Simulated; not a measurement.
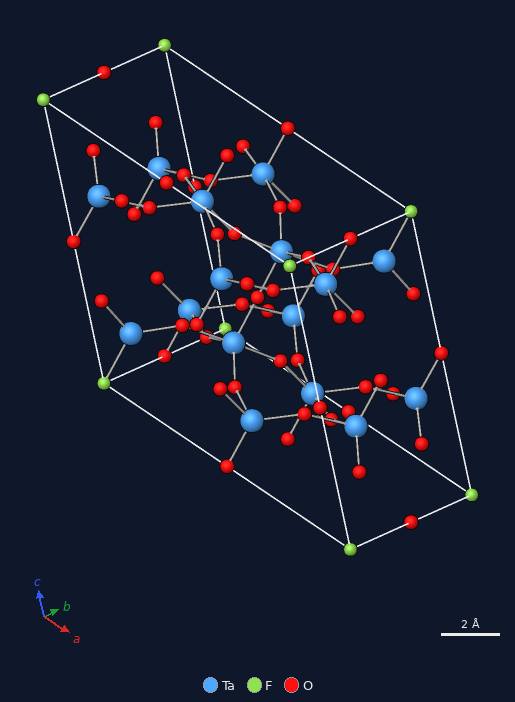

*The structure as given in the input (ball-and-stick view of the cell of the calculation, seen slightly off an axis). An atom can appear more than once, as a periodic image.*

Near neighbours in the periodic cell (some may lie outside the picture): Ta has 1 F at 2.09 Å and 4 O at 1.85 to 2.02 Å; Ta has 5 O at 1.90 to 2.14 Å; F has 2 Ta at 2.09 Å; O has 2 Ta at 1.85 to 2.14 Å.

# Single-point calculation of Ta16O39F (charge +1) (part 1 of 2)

System: Ta16O39F (defect cell, 56 atoms in the cell, total charge +1).
Method: DFT PBE, scalar-relativistic, plane waves, PAW, spin-polarised.

The structure derives from a Materials Project entry.

Output
```
Engine: dft, aarch64-unknown-linux-gnu
Pseudopotentials: kind: paw
Pseudopotential: Ta, paw, valence charge 13, recommended cutoff 420 eV (normal), Ta.paw
Pseudopotential: F, paw, valence charge 7, recommended cutoff 420 eV (normal), F.paw
Pseudopotential: O, paw, valence charge 6, recommended cutoff 420 eV (normal), O.paw
Functional definition: PBE
  parameter kappa = 0.804
  parameter beta = 0.06672455060314922
  exchange = pbe_x(kappa = kappa, mu = beta*pi^2/3)
  correlation = pbe_c(beta = beta)
Crystal: 56 atoms, lattice volume = 1078.605 Å³
Basis set: ecut = 420 eV, 21121 PW (Γ), exchange–correlation on 144×144×180 points (8 copies of the dense FFT grid, shifted against one another)
Bands: 282, of which v1, the nominal top of the filled ones, is band 224 counted from 1 (223 counted from 0)
Symmetry: 1 space group operations
Space group: P1 (ITA 1), of the structure as read, at distance tolerance 1.0e-4 Å
Magnetic group: BNS 1.1 (UNI 1), of the structure as read, at distance tolerance 1.0e-4 Å
k-points: 1
Non-local potential: Ta, projectors of the file, l = 0: 3, l = 1: 2, l = 2: 2, l = 3: 1
Non-local potential: F, projectors of the file, l = 0: 2, l = 1: 2, l = 2: 1
Non-local potential: O, projectors of the file, l = 0: 2, l = 1: 2, l = 2: 1
PAW form: soft (Blöchl's): semilocal exchange-correlation on the pseudo side does not see the compensation charge
PAW one-centre angular grid: Ta, 590 points (default); XC on 64 Gauss nodes
PAW one-centre angular grid: F, 110 points (default); XC on 64 Gauss nodes
PAW one-centre angular grid: O, 110 points (default); XC on 64 Gauss nodes
Initial density: superposition of atomic densities (chi_scale 0.1, normalization cell, long waves kept (reshape's long-wave potential 0.28 eV rms))
Starting moments: Σ|m| = 2.2 μB on 11 of 56 sites
Initial wavefunctions: pseudopotential atomic-orbital guess
Functional: x = pbe(κ = 0.804, μ = 0.2195149727645171), c = pbe(β = 0.06672455060314922)
SCF iter   1: F=—  HF=-181911.798923 eV  |F-HF|=—  |Δ(HF+E_count)|=         —  Δρ=3.95e-2 (↑3.95e-2 ↓3.75e-2)  dr2=7.80e1  dr2_m=2.75e-1  M=0.000 μB ∫|m|=0.318 μB  β_m=0.30  ethr=3.10e-3  ⟨swp⟩=6.0  Hψ=1957  notcnv=0  defer=42
Mixer restart at iter 1: flushing history
preconditioner: auto → Resta (q_TF=auto, 2.357 Å⁻¹)  ε∞=4.3  [insulator: Δε(μ)=0.918 eV  Ē_g=11.191 eV  σ=0.050 eV  W_gap=1.00  n_scr=242 (ndim 8)  ℏωp=20.2 eV  f_vac=0.216  D(μ)=0.00/eV (n_scr^D=0)  ε∞_Penn≈4.3]
spin=Collinear: Resta preconditioning applied to the charge; magnetization (m = ρ↑ − ρ↓) channel mixes plain (no charge-response kernel on spin).
SCF iter   2: F=—  HF=-181904.597463 eV  |F-HF|=—  |Δ(HF+E_count)|=    7.20e0  Δρ=1.93e-2 (↑1.84e-2 ↓1.93e-2)  dr2=1.89e1  dr2_m=1.58e-1  M=0.000 μB ∫|m|=0.195 μB  β_m=0.40  ethr=3.10e-3  ⟨swp⟩=3.0  Hψ=1110  notcnv=0  defer=104
SCF iter   3: F=—  HF=-181910.599138 eV  |F-HF|=—  |Δ(HF+E_count)|=    6.00e0  Δρ=1.13e-2 (↑1.02e-2 ↓1.13e-2)  dr2=5.76e0  dr2_m=4.11e-2  M=0.000 μB ∫|m|=0.112 μB  β_m=0.61  ethr=3.10e-3  ⟨swp⟩=2.0  Hψ=902  notcnv=0  defer=104
SCF iter   4: F=—  HF=-181913.853250 eV  |F-HF|=—  |Δ(HF+E_count)|=    3.25e0  Δρ=3.77e-3 (↑3.77e-3 ↓3.69e-3)  dr2=5.09e-1  dr2_m=1.05e-4  M=0.000 μB ∫|m|=0.018 μB  β_m=0.72  ethr=1.28e-3  ⟨swp⟩=3.0  Hψ=1082  notcnv=0  defer=104
SCF iter   5: F=—  HF=-181914.066268 eV  |F-HF|=—  |Δ(HF+E_count)|=   2.13e-1  Δρ=1.31e-3 (↑1.31e-3 ↓1.30e-3)  dr2=1.31e-1  dr2_m=1.51e-5  M=0.000 μB ∫|m|=0.007 μB  β_m=0.77  ethr=1.14e-4  ⟨swp⟩=2.0  Hψ=982  notcnv=0  defer=104
SCF iter   6: F=—  HF=-181914.106131 eV  |F-HF|=—  |Δ(HF+E_count)|=   3.99e-2  Δρ=8.84e-4 (↑8.81e-4 ↓8.84e-4)  dr2=3.86e-2  dr2_m=8.47e-6  M=0.000 μB ∫|m|=0.001 μB  β_m=0.77  ethr=2.92e-5  ⟨swp⟩=2.0  Hψ=836  notcnv=0  defer=104
SCF iter   7: F=—  HF=-181914.122733 eV  |F-HF|=—  |Δ(HF+E_count)|=   1.66e-2  Δρ=5.74e-4 (↑5.67e-4 ↓5.74e-4)  dr2=1.59e-2  dr2_m=2.69e-6  M=0.000 μB ∫|m|=0.001 μB  β_m=0.75  ethr=8.61e-6  ⟨swp⟩=2.0  Hψ=914  notcnv=0  defer=104
SCF iter   8: F=—  HF=-181914.128216 eV  |F-HF|=—  |Δ(HF+E_count)|=   5.48e-3  Δρ=1.73e-4 (↑1.73e-4 ↓1.71e-4)  dr2=1.57e-3  dr2_m=1.07e-7  M=0.000 μB ∫|m|=0.000 μB  β_m=0.73  ethr=3.56e-6  ⟨swp⟩=2.0  Hψ=856  notcnv=0  defer=104
SCF iter   9: F=—  HF=-181914.129232 eV  |F-HF|=—  |Δ(HF+E_count)|=   1.02e-3  Δρ=7.98e-5 (↑7.93e-5 ↓7.98e-5)  dr2=3.00e-4  dr2_m=3.71e-8  M=0.000 μB ∫|m|=0.000 μB  β_m=0.75  ethr=3.50e-7  ⟨swp⟩=2.0  Hψ=882  notcnv=0  defer=104
SCF iter  10: F=—  HF=-181914.129508 eV  |F-HF|=—  |Δ(HF+E_count)|=   2.75e-4  Δρ=4.49e-5 (↑4.49e-5 ↓4.49e-5)  dr2=8.02e-5  dr2_m=8.25e-9  M=0.000 μB ∫|m|=0.000 μB  β_m=0.75  ethr=6.70e-8  ⟨swp⟩=2.0  Hψ=884  notcnv=0  defer=104
SCF iter  11: F=—  HF=-181914.128521 eV  |F-HF|=—  |Δ(HF+E_count)|=   9.87e-4  Δρ=1.63e-5 (↑1.63e-5 ↓1.61e-5)  dr2=1.17e-5  dr2_m=7.92e-10  M=0.000 μB ∫|m|=0.000 μB  β_m=0.76  ethr=1.79e-8  ⟨swp⟩=2.0  Hψ=880  notcnv=0  defer=104
SCF iter  12: F=—  HF=-181914.128529 eV  |F-HF|=—  |Δ(HF+E_count)|=   7.69e-6  Δρ=9.63e-6 (↑9.58e-6 ↓9.63e-6)  dr2=3.93e-6  dr2_m=1.42e-10  M=0.000 μB ∫|m|=0.000 μB  β_m=0.71  ethr=2.60e-9  ⟨swp⟩=2.0  Hψ=876  notcnv=0  defer=104
SCF iter  13: F=—  HF=-181914.128529 eV  |F-HF|=—  |Δ(HF+E_count)|=   7.20e-7  Δρ=3.14e-6 (↑3.12e-6 ↓3.14e-6)  dr2=5.61e-7  dr2_m=6.51e-12  M=0.000 μB ∫|m|=0.000 μB  β_m=0.70  ethr=8.78e-10  ⟨swp⟩=2.0  Hψ=868  notcnv=0  defer=104
SCF iter  14: F=—  HF=-181914.128530 eV  |F-HF|=—  |Δ(HF+E_count)|=   2.81e-7  Δρ=1.14e-6 (↑1.14e-6 ↓1.13e-6)  dr2=9.11e-8  dr2_m=3.88e-12  M=0.000 μB ∫|m|=0.000 μB  β_m=0.76  ethr=1.25e-10  ⟨swp⟩=2.0  Hψ=884  notcnv=0  defer=104
SCF iter  15: F=-181914.128530 eV  HF=-181914.128530 eV  |F-HF|=7.42e-9  |Δ(HF+E_count)|=   5.81e-8  Δρ=7.09e-7 (↑7.08e-7 ↓7.09e-7)  dr2=2.71e-8  dr2_m=1.94e-12  M=0.000 μB ∫|m|=0.000 μB  ethr=2.03e-11  ⟨swp⟩=11.0  Hψ=2701  notcnv=0
SCF 1 converged in 15 iterations: F = -181914.128530 eV  dr2 = 2.71e-8
  greatest PAW one-centre occupation: 1.000 electrons in one spin orbital (limit 2), on the Ta atom at site 15 (counted from 0), in its partial waves of l = 0
```

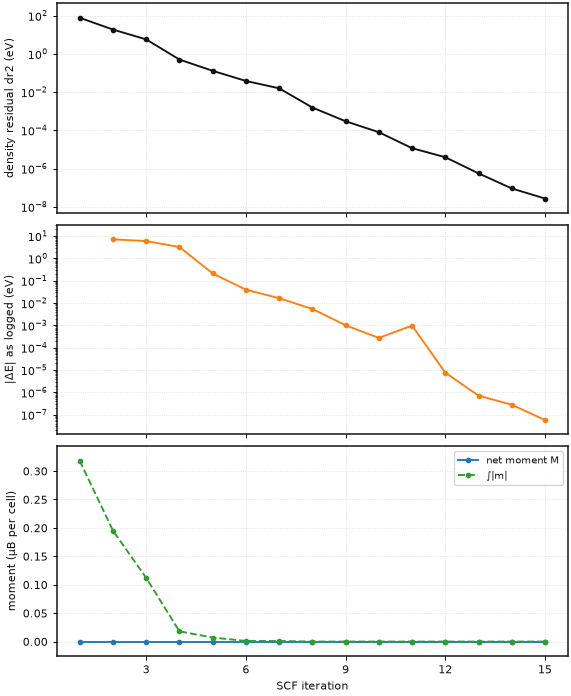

*Convergence of the self-consistent field: density residual dr2, size of the energy change and magnetic moment against the SCF iteration.*

The residual falls at every step. The net moment stays at 0.0 μB per cell, and ∫|m| falls to zero.

```
iteration 15: the least curvature of the free energy that was read at this close is 0.815 (0.815 in the run's own bands): not negative
WARN: the starting moments were not kept: the SCF closed with an absolute magnetisation of 2.4e-6 μB, where they sum to 2.2 μB in size (11 sites). That is at most 0.1 of that sum. Measured as dr2_m measures the in/out step, that magnetisation stands 4.0e-13 eV from none, at or under the dr2_threshold of 1.0e-7 eV: it is no larger than a step whose dr2_m would equal this threshold. The system may hold no moment; this SCF shows only that its start led to no more than that. To try another start: raise the starting moments (crystal.atoms[].spin, magnetization.per_species, magnetization.initial_magnetization, or on a non-collinear deck that types none of these the spinor_matrix: blocks that start its atoms; where the total moment is fixed, keep their sum and leave initial_magnetization as it is; typed ones take the place of any that the run laid by itself, positive ones on a crystal's lanthanoids without a Hubbard term where scf.initial_density.shell_occupations: [] is typed) or, if the notice of its spin-set hold's release reads "site moments contracting" or "site moments show no strong build", lengthen the hold (scf.mixing.spin_hold: { on: { confirm: 4 } }). Each may lead to a state that holds a moment. A second SCF, from the converged charge density, with the starting moments and any scf.initial_density.shell_occupations laid on it anew, would have followed, and was not run: the deck does not ask for one (magnetization.retry_lost_moments is false, the default). To let it run, set magnetization.retry_lost_moments: true and run the deck again, where that key's refused combinations let it; where memory then withholds it, that run's warning says so.
SCF converged after 15 iterations
Magnetization: 0.0000 μB (224.0000 up, 224.0000 down)
Absolute magnetization: 0.0000 μB (∫|ρ↑−ρ↓|, with the PAW one-centre terms)
Spin contamination: 0.0000 ħ² per cell (⟨S²⟩ above its minimum at these occupations)
Per-site moments (μB) at R_I (Å): [(-4.956865113166359e-8, 0.7645328938109651), (-7.269339249574656e-9, 0.7836295084057648), (-2.2072125360613968e-8, 0.7864560250210071), (-3.396285574681253e-10, 0.7855611243848238), (-2.237581975269873e-8, 0.7860767506573023), (-3.2248510183902907e-10, 0.7855746706477931), (3.2714364096365016e-10, 0.7915060122279743), (-7.894057628598758e-9, 0.7835823891372751), (1.3241891169270942e-10, 0.7918321135066851), (-7.571063494939675e-9, 0.7836710843669289), (-2.207908766966434e-8, 0.7861940785910032), (2.0722298331249822e-10, 0.7855676239283911), (-2.2310785321558765e-8, 0.7863049496345241), (7.4208763354866e-11, 0.7855868131357093), (-4.9743384697161427e-8, 0.7645724679003254), (-7.443269600357855e-9, 0.7835539172040534), (4.5010119660923165e-8, 0.8633844640770346), (-3.1294671820916513e-9, 0.7893767969790846), (-7.747200875001187e-10, 0.7958735400982145), (5.632361271446638e-10, 0.7927908988740833), (-1.1917371198260644e-9, 0.7959120011118808), (-1.4949795911026683e-9, 0.7928202109611394), (-2.0791064343092308e-9, 0.7940074240579857), (-1.2989554190903802e-9, 0.789408655399707), (1.4805041009473646e-7, 0.7960897901452361), (-1.905910658964479e-9, 0.783719875975201), (-8.848560907110028e-10, 0.7864560250210071), (-1.6722456027721444e-9, 0.7837609461107046), (1.4906187799084532e-7, 0.7960639743179618), (-1.5199016714530036e-9, 0.7836582355917691), (-2.227710735450331e-9, 0.7863049496345241), (-8.769090585849591e-10, 0.7837011167389308), (1.4768473987716646e-7, 0.7959067120085096), (-1.7751117629158527e-9, 0.7836295084057648), (1.4785419089706236e-7, 0.7958015014114206), (-1.6109548669624926e-9, 0.7835539172040534), (-1.0540963031554547e-9, 0.7860767506573023), (-1.3818705915826429e-9, 0.7836710843669289), (-1.698628461187027e-9, 0.7861940785910032), (-2.622627901822575e-10, 0.7835823891372751), (1.1495026471986197e-7, 0.7645724679003254), (1.1420627680435986e-7, 0.7645328938109651), (-1.858377474047996e-9, 0.7855611243848238), (-3.1536333188274825e-9, 0.7855868131357093), (-1.5993133993209976e-9, 0.7855746706477931), (-2.0514215789195904e-9, 0.7855676239283911), (-1.6489434126275001e-9, 0.7918321135066851), (-2.852537263386088e-9, 0.7915060122279743), (1.1362989016260636e-7, 0.7648979020573747), (-4.3383389609116147e-10, 0.7918827151057649), (-2.163126958222542e-9, 0.7856418942478812), (-1.0067343732801214e-9, 0.7857073249923823), (-1.136453535509756e-9, 0.7856605801283247), (-4.923032830361373e-10, 0.7857418564540802), (-9.153518129477847e-10, 0.7919557742497667), (1.1428215992845624e-7, 0.7646554167078295)]
Free energy (F): -181914.128530 eV
Harris-Foulkes:  -181914.128530 eV  (|F-HF|=7.42e-9)
Internal energy: -181914.128530 eV  (E = F + TS)
E sigma→0 (E₀):  -181914.128530 eV
Fermi energy:    4.545622 eV
--- Per-component energies (eV) ---
  E_band       = -6026.927922
  E_kinetic    = 12723.321034
  E_local      = -44395.211555  (includes V_loc(G=0)·N_el)
  E_nonlocal   = 2168.920429
  E_hartree    = 16841.452646
  E_xc         = -6385.969271
  E_vxc        = -6946.338435  (∫ρ·V_xc dr)
  E_paw        = -140706.369771  (= ΣΔE_a)
  E_vpaw       = -3260.624298  (= ΣTr[D̂ρ^β])
  E_aug_tail   = 0.099802  (compensation charges beyond the density's cutoff)
  E_ewald      = -22160.371842
  E_smearing   = -0.000000  (= −TS)
  E_closure    = 0.000000  (closes the sum)
  E_deformation_potential = 10.973755  (in the stress; not in F)
  Σ components = -181914.128530   (vs F -181914.128530, Δ=0.00e0)
--- Forces (eV/Å), atoms counted from 1 ---
  atom   1  Ta    -0.00480497    -0.00320885     0.05380954
  atom   2  Ta    -0.03505700    -0.03543061     0.06501206
  atom   3  Ta     0.07122506    -0.07224733     0.07511624
  atom   4  Ta     0.00354848    -0.00013358     0.06114931
  atom   5  Ta    -0.07481093     0.07395621     0.07308063
  atom   6  Ta    -0.00112191     0.00268342     0.06109958
  atom   7  Ta     0.00089986    -0.00020645     0.09636026
  atom   8  Ta     0.03315253     0.03573827     0.06787862
  atom   9  Ta    -0.00207955     0.00363207    -0.09723489
  atom  10  Ta    -0.03283805    -0.03289625    -0.05856165
  atom  11  Ta     0.07528969    -0.07559957    -0.07100535
  atom  12  Ta     0.00148957     0.00223694    -0.06568250
  atom  13  Ta    -0.07492563     0.07490799    -0.07077793
  atom  14  Ta    -0.00113943    -0.00130567    -0.06529148
  atom  15  Ta     0.00127611    -0.00266184    -0.05299955
  atom  16  Ta     0.03748160     0.03741694    -0.06116154
  atom  17  F     -0.00092436     0.00063805     0.00284228
  atom  18  O      0.00219382     0.00127751    -0.00305478
  atom  19  O      0.00159109    -0.00135213    -0.00661296
  atom  20  O     -0.00130983     0.00037821     0.00590503
  atom  21  O     -0.00023121     0.00062066    -0.00746548
  atom  22  O     -0.00033621     0.00022917     0.00603682
  atom  23  O     -0.00117507    -0.00016499     0.00398415
  atom  24  O     -0.00000551    -0.00046027    -0.00701444
  atom  25  O     -0.10558546     0.10622357     0.08266514
  atom  26  O      0.03639962    -0.03863559    -0.04262960
  atom  27  O     -0.00150046     0.00220422    -0.01305968
  atom  28  O     -0.03974147     0.03847813     0.04475042
  atom  29  O      0.10617574    -0.10643491    -0.07879194
  atom  30  O     -0.03403337     0.03889624     0.04352644
  atom  31  O      0.00275018    -0.00234305     0.01464848
  atom  32  O      0.03663561    -0.03800269    -0.04296288
  atom  33  O      0.10558676    -0.10646472     0.08012639
  atom  34  O     -0.03486522     0.03675514    -0.04135617
  atom  35  O     -0.10580504     0.10741009    -0.07893706
  atom  36  O      0.03863713    -0.03394938     0.04362500
  atom  37  O      0.00786697    -0.00679957    -0.01022053
  atom  38  O      0.03811274    -0.04001948     0.04450354
  atom  39  O     -0.00144297     0.00159904     0.01511590
  atom  40  O     -0.03522089     0.03541779    -0.04211984
  atom  41  O     -0.02044181    -0.02133229     0.03464068
  atom  42  O      0.02226461     0.02205065    -0.03868163
  atom  43  O      0.05068142     0.02738501    -0.04145588
  atom  44  O     -0.04863457    -0.02875422     0.03916799
  atom  45  O      0.02762492     0.05102383    -0.04144425
  atom  46  O     -0.02898519    -0.05001936     0.04052483
  atom  47  O     -0.08188277    -0.08136075     0.05111060
  atom  48  O      0.07880351     0.07946756    -0.05605847
  atom  49  O     -0.02251355    -0.02093826    -0.03583508
  atom  50  O      0.08120713     0.08173294     0.05100953
  atom  51  O      0.02663816     0.04793348     0.03930104
  atom  52  O     -0.05345499    -0.02871323    -0.04327335
  atom  53  O      0.04863817     0.03109729     0.03972992
  atom  54  O     -0.02932906    -0.05303259    -0.04272317
  atom  55  O     -0.08340930    -0.08298606    -0.05542226
  atom  56  O      0.02143562     0.02406545     0.03511937
  max |Σ_I F_I| component: 5.46e-6 eV/Å
--- Band table (eV) ---
```

Timing: the run behind this (56 atoms in its input) needed 89 s of wall time on 8 threads of Arm Neoverse V2, with a peak memory of 2 GiB. The command was `dft run input.yaml --threads 8 --pin off --max-ram 16384MiB --backend cpu --events-out ev --progress --plain --runs-dir out`. The host was shared with other jobs. The program was a development build.
